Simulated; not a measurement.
TlBiSe2: several calculations on one system

Part 1: A change

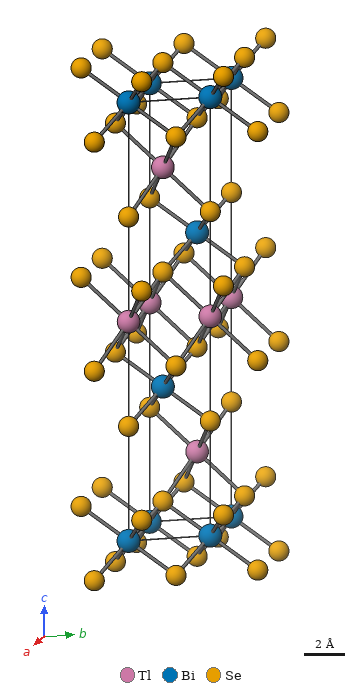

The starting point is a symmetric starting cell of TlBiSe2. Style: ball-and-stick. Shown: the conventional cell (3 times the calculation's cell), from a free direction. Lengths and directions refer to the drawn axes.

The calculation used DFT PBE, scalar-relativistic, plane waves, PAW. (plane-wave cutoff 420 eV; k-point mesh 12 × 12 × 12; occupations gaussian; smearing width 0.05 eV; no spin polarisation)

Now this is done to it. The cell is strained by −2.9 % along c and −1.4 % across it (volume −5.7 %) and the Se atoms are displaced by 0.21 Å relative to the cell: Se4 0.21 Å along +c. No relaxation follows. The starting cell wasn't computed here and needn't be at equilibrium, so pressure and forces aren't due to the change alone.

The input:
```yaml
crystal:
  lattice:
    - [2.1106311998, 1.2185734914, 7.363044155]
    - [-2.1106311998, 1.2185734914, 7.363044155]
    - [0.0, -2.4371469827, 7.363044155]
  atoms:
    - { symbol: Tl, position: [0.5, 0.5, 0.5] }
    - { symbol: Bi, position: [0.0, 0.0, 0.0] }
    - { symbol: Se, position: [0.7294811701, 0.7294811701, 0.7294811701] }
    - { symbol: Se, position: [0.2705188299, 0.2705188299, 0.2705188299] }
basis:
  ecutwfc: 420
kpoints:
  mp_grid: { grid: [12, 12, 12] }
hamiltonian:
  xc: pbe
scf:
  occupations: { method: gaussian, width: 0.05 }
output:
  forces: true
  stress: true
  eigenvalues: true
```

Command:
```bash
dft run input.yaml --threads 1 --pin off --max-ram 1331MiB --backend cpu --events-out ev --progress --plain --runs-dir out
```

**Predict the response.**

Among the bonded contacts that change: Bi–Se 2.968 → 2.804 Å, Se–Tl 3.277 → 3.347 Å. The space group stays R-3m (No. 166). The pressure is 7.9 GPa (not all of it need come from the change, since the unchanged cell can be under pressure at this level too). The principal stresses (compression positive) are 7.6 GPa along c and 8.1 GPa across it. The largest forces, 1.9 eV/Å, act on Se3 and Se4; on Se3 it points along +c. The forces point straight back along the displacements (cosine −1.00).

The changed structure in the same view:

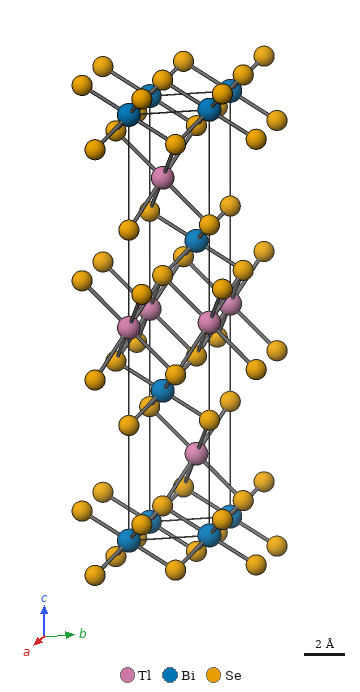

Part 2: A change

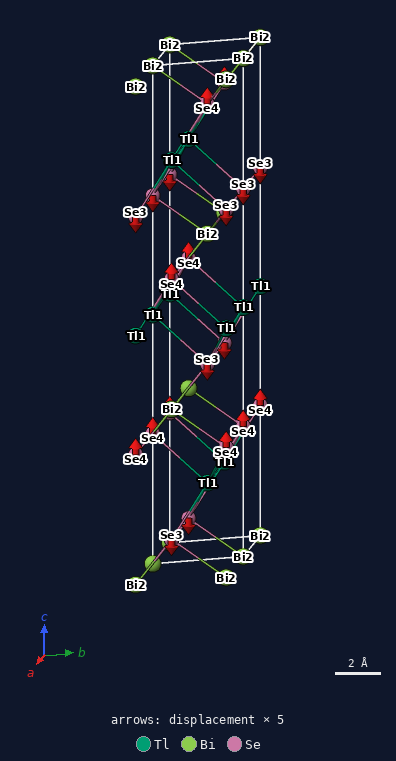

A symmetric starting cell of TlBiSe₂. The red arrows show how the atoms are displaced (without the part that the change of the cell carries along), magnified 5 times. Besides, the cell is strained by +10.2 % along c and +1.2 % across it (volume +12.9 %). A ball-and-stick model of the conventional cell (3 times the calculation's cell), repeated 2 × 1 × 1 with one cell outlined, seen slightly off an axis. Lengths and directions refer to the drawn axes.

The calculation used an electronic-structure code, DFT r2SCAN, scalar-relativistic, plane waves, PAW. (plane-wave cutoff 500 eV; k-point mesh 12 × 12 × 12; occupations gaussian; smearing width 0.05 eV; no spin polarisation)

Describe the displacements and the computed response.

Answer. The Se atoms are displaced by 0.16 Å relative to the cell: Se3 0.16 Å along −c. No relaxation follows. The starting cell wasn't computed here and needn't be at equilibrium, so pressure and forces aren't due to the change alone. Among the bonded contacts that change: Se–Tl 3.277 → 3.556 Å, Bi–Se 2.968 → 2.999 Å. The space group stays R-3m (No. 166). The pressure is −3.0 GPa (not all of it need come from the change, since the unchanged cell can be under pressure at this level too). The principal stresses (compression positive) are −4.2 GPa along c and −2.4 GPa across it. The largest forces, 0.18 eV/Å, act on Se3 and Se4; on Se3 it points along +c. The forces point straight back along the displacements (cosine −1.00).

Part 3: Distortion

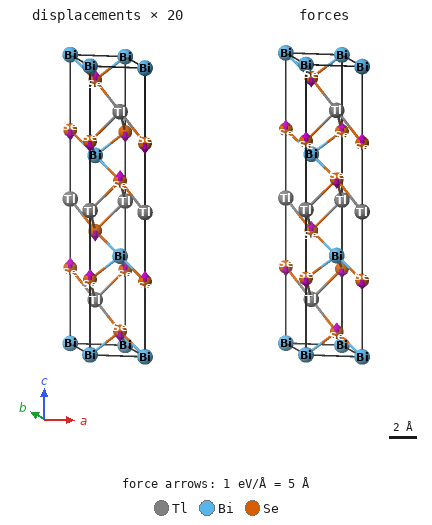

Left: a symmetric starting cell of TlBiSe2, with purple arrows for the displacements applied to it (without the part that the change of the cell carries along). Right: the displaced structure with the computed forces. Besides, the cell is strained by +0.5 % along c and +2.0 % across it (volume +4.7 %). Style: ball-and-stick. Shown: the conventional cell (3 times the calculation's cell), slightly off an axis. Lengths and directions refer to the drawn axes.

Theory: DFT PBE, scalar-relativistic, plane waves, PAW. Settings: plane-wave cutoff 420 eV; k-point mesh 12 × 12 × 12; occupations gaussian; smearing width 0.05 eV; no spin polarisation.

**Where do the forces point?**

The Se atoms are displaced by 0.04 Å relative to the cell. No relaxation follows. The starting cell wasn't computed here and needn't be at equilibrium, so pressure and forces aren't due to the change alone. The pressure is −0.5 GPa (not all of it need come from the change, since the unchanged cell can be under pressure at this level too). The principal stresses (compression positive) are −0.1 GPa along c and −0.7 GPa across it. The largest forces, 0.15 eV/Å, act on 2 Se atoms of the calculation's cell. The forces point straight back along the displacements (cosine −1.00). Among the bonded contacts that change: Se–Tl 3.277 → 3.351 Å, Bi–Se 2.968 → 2.992 Å. The space group stays R-3m (No. 166).

Part 4: Distortion

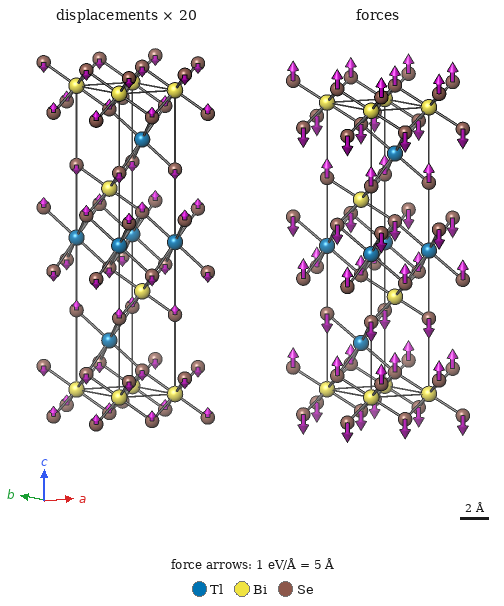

Left: a symmetric starting cell of TlBiSe2, with purple arrows for the displacements applied to it (without the part that the change of the cell carries along). Right: the displaced structure with the computed forces. Besides, the cell is strained by −5.6 % along c and +3.4 % across it (volume +0.9 %). The picture is a ball-and-stick view of the conventional cell (3 times the calculation's cell), seen from a free direction. Lengths and directions refer to the drawn axes.

All numbers below come from an electronic-structure code, DFT PBEsol, scalar-relativistic, plane waves, PAW. Set-up: plane-wave cutoff 420 eV; k-point mesh 12 × 12 × 12; occupations gaussian; smearing width 0.05 eV; no spin polarisation.

> Where do the forces point?

The Se atoms are displaced by 0.04 Å relative to the cell. No relaxation follows. The starting cell wasn't computed here and needn't be at equilibrium, so pressure and forces aren't due to the change alone. Some distances before and after: Se–Tl 3.277 → 3.290 Å. The space group stays R-3m (No. 166). The pressure is −1.7 GPa (not all of it need come from the change, since the unchanged cell can be under pressure at this level too). The principal stresses (compression positive) are −0.1 GPa along c and −2.5 GPa across it. The largest forces, 0.31 eV/Å, act on 2 Se atoms of the calculation's cell. The forces point straight back along the displacements (cosine −1.00).

Wall times with 4 atoms in the input: PBEsol single point, 16 s; PBE single point (2 runs), 28 to 37 s each; r2SCAN single point, 35 s. They ran on one thread (processor not recorded). This isn't a like-for-like benchmark. The program was a development build.
